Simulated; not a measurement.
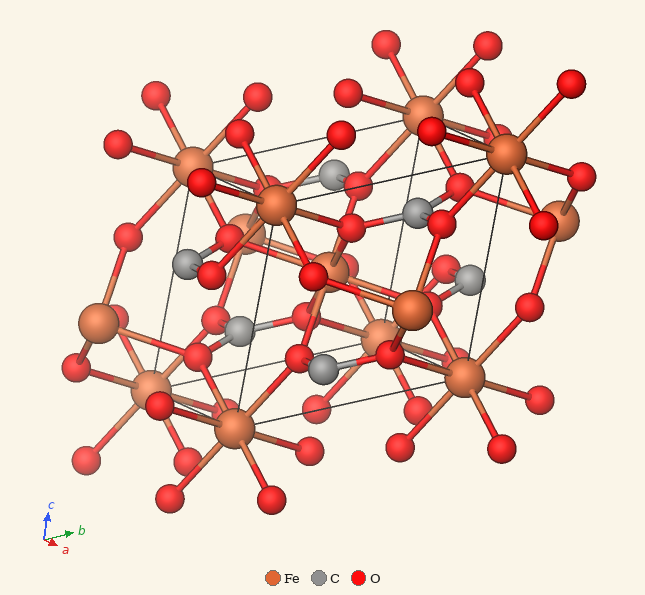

Structure drawing (ball-and-stick), viewed slightly off an axis. The box is the cell (the run's own, in a reduced setting); atoms on or close to its faces, edges and corners are drawn wherever they repeat. Periodic images bonded to atoms of the box are shown as well.

```yaml
crystal:
  lattice:
    - [-2.16880, 3.75647, 0.00000]
    - [-4.33759, 0.00000, 0.00000]
    - [-2.16880, 1.25215, 4.23132]
  atoms:
    - { symbol: Fe, position: [0.00000, 0.00000, 0.00000] }
    - { symbol: Fe, position: [0.50000, 0.50000, 0.50000] }
    - { symbol: C, position: [0.75000, 0.75000, 0.75000] }
    - { symbol: C, position: [0.25000, 0.25000, 0.25000] }
    - { symbol: O, position: [0.75000, 0.46160, 0.75000] }
    - { symbol: O, position: [0.03840, 0.75000, 0.75000] }
    - { symbol: O, position: [0.46160, 0.03840, 0.75000] }
    - { symbol: O, position: [0.25000, 0.53840, 0.25000] }
    - { symbol: O, position: [0.96160, 0.25000, 0.25000] }
    - { symbol: O, position: [0.53840, 0.96160, 0.25000] }
```

All computed values are from the program, DFT, PAW plane waves, r2SCAN. Settings: wavefunction cutoff 500 eV, k-points about 0.25 Å⁻¹ apart, Fermi-Dirac smearing of 0.1 eV, no spin polarisation (a spin-restricted run, not always the ground state). The pressure of the cell is 50 GPa.

What are the atomic charges by Bader's partition?

Fe +1.34 e; C +2.44 e; O -1.26 e.

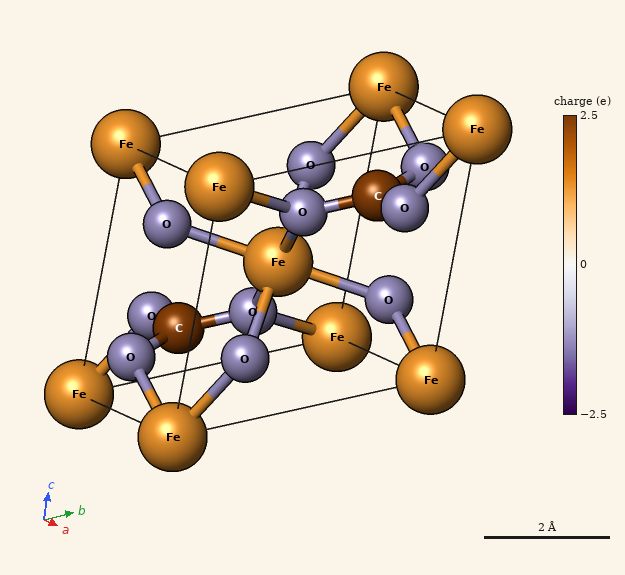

The atoms coloured by those charges.

Where the cell comes from: a structure as deposited in the Crystallography Open Database, scaled to 98.0 % of the listed volume. No relaxation was applied. It was the input of a calculation with the program.

At this level of theory the cell isn't at rest (compressed, at 50 GPa and force components up to 1.2 eV/Å), so its distances can differ from those at equilibrium, the more so the softer the solid.

Cost: the run behind this (10 atoms in its input) took 1.8 min of wall time on one thread (processor not recorded). The program was a development build.
